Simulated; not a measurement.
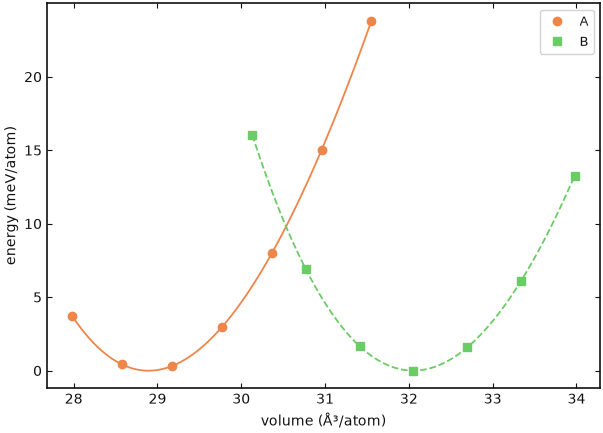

The figure compares two calculations of the energy against volume, each curve from its own zero. The first is for TePb, space group Pm-3m (No. 221).

The cell holds 2 atoms.

Computed with an electronic-structure code: plane-wave DFT, no spin polarisation; energies at scaled volumes of the given cell, shape and fractions fixed, counted from the fit's minimum, third-order Birch-Murnaghan fit. Level: PBE.

k mesh 7×7×7; occupations Fermi–Dirac; smearing width 0.05 eV; potentials built-in PAW; wave cutoff 420 eV; density cutoff 1680 eV.

In the second, Pb is replaced by Sn on all its sites, which gives SnTe in the same structure.

Question: Which of A and B is the second calculation, and what did the change do?

Answer: A. The equilibrium volume falls from 32.05 to 28.89 Å³/atom (−10 %) and the bulk modulus falls from 40.4 to 38.5 GPa (−4.7 %).

For TePb, limits of the calculation: spin-orbit coupling left out, heavy elements.

V0 and the bulk modulus come from third-order Birch–Murnaghan fits.

Of two timed runs behind this (PBE equation of state; inputs of 2 atoms), the shorter took 10 s of wall time and the longer 12 s, on 1 to 2 threads of Arm Neoverse N1 or Intel Xeon at 2.3 GHz. The hosts were shared, so the times are rough. The program was a development build.
